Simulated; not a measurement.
Consider WO₂.

```
W O
1.0
     0.00000    4.99668    0.00000
     0.01615    0.00000    4.99678
     2.69993    0.00000   -0.00873
W O
2 4
Direct
  0.50000 0.50000 0.00000
  0.00000 0.00000 0.50000
  0.71955 0.71951 0.50000
  0.21955 0.78049 0.00000
  0.28045 0.28049 0.50000
  0.78045 0.21951 0.00000
```

Space group P4₂/mnm; a structure from a database of computed crystals, not necessarily the ambient phase.

The calculation used DFT PBE, scalar-relativistic, plane waves, PAW.

### What can the converged valence pseudo-density and electron localisation function tell about the bonding?

W–O (1.98 Å): the density is about 0.88 e/Å³ at the midpoint; the ELF peaks at about 0.85 in the valence shell of O, 0.6 Å from its nucleus, and drops to about 0.20 between the two atoms.
Bader's partition of the density gives W +2.27 and O −1.13 e.

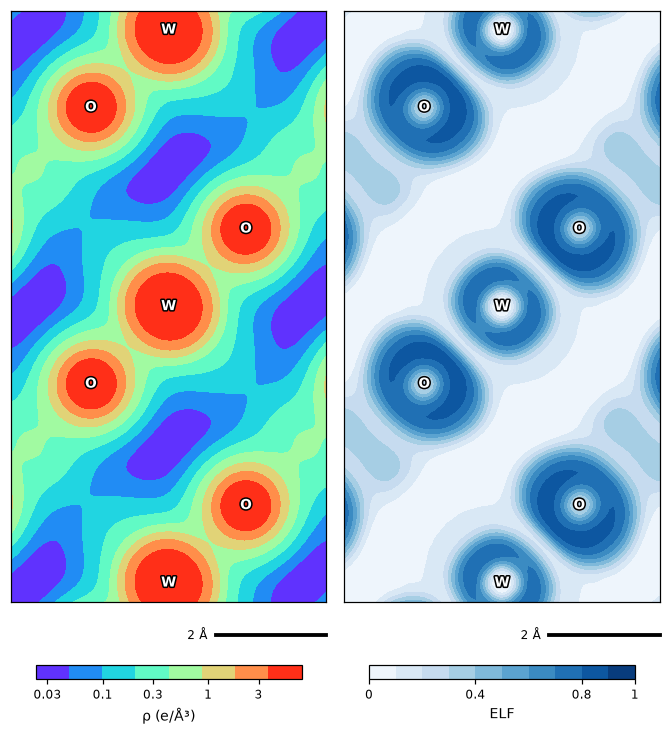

Computed valence pseudo-density and electron localisation function on the (001) plane of the conventional cell, in this order. 

Core electrons are frozen (PAW), and the valence fields are smoothed inside the atomic spheres.

Cost: a run of the PBE single point behind this (6 atoms in its input) took 3.1 min (wall time) on one thread of Intel Xeon Platinum 8488C (Sapphire Rapids), with a peak memory of 1.5 GiB. The host was shared with other jobs. The program was a development build.
